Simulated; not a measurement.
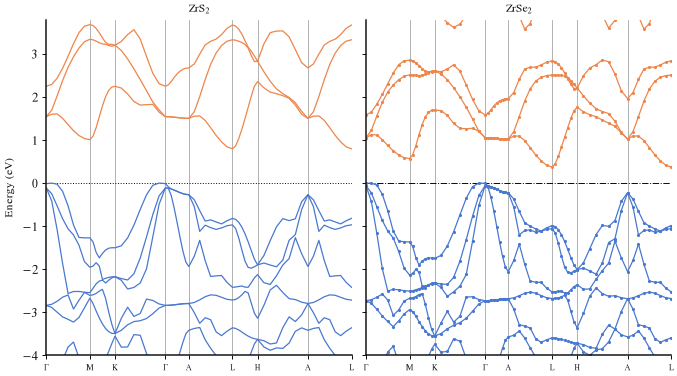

Band structures of two compounds with space group P-3m1 and 3 atoms in the cell that differ in one element, each in its own cell. Zero is the valence-band top, or the Fermi level for a metal. Computed with an electronic-structure code: DFT, PBE, PAW with the program's default frozen-core files, scalar-relativistic, no spin polarisation.

### What does putting Se in place of S do to the gap?

Gaps along the path: ZrS2 0.80 eV (indirect), at 22.3 Å³ per atom; ZrSe2 0.37 eV (indirect), at 25.8 Å³ per atom. Going from S to the heavier Se narrows the gap by 0.42 eV.

Time and hardware: of two timed runs behind this (inputs of 3 atoms), the shorter needed 23 s of wall time and the longer 28 s, on one thread (processor not recorded). The program was a development build.
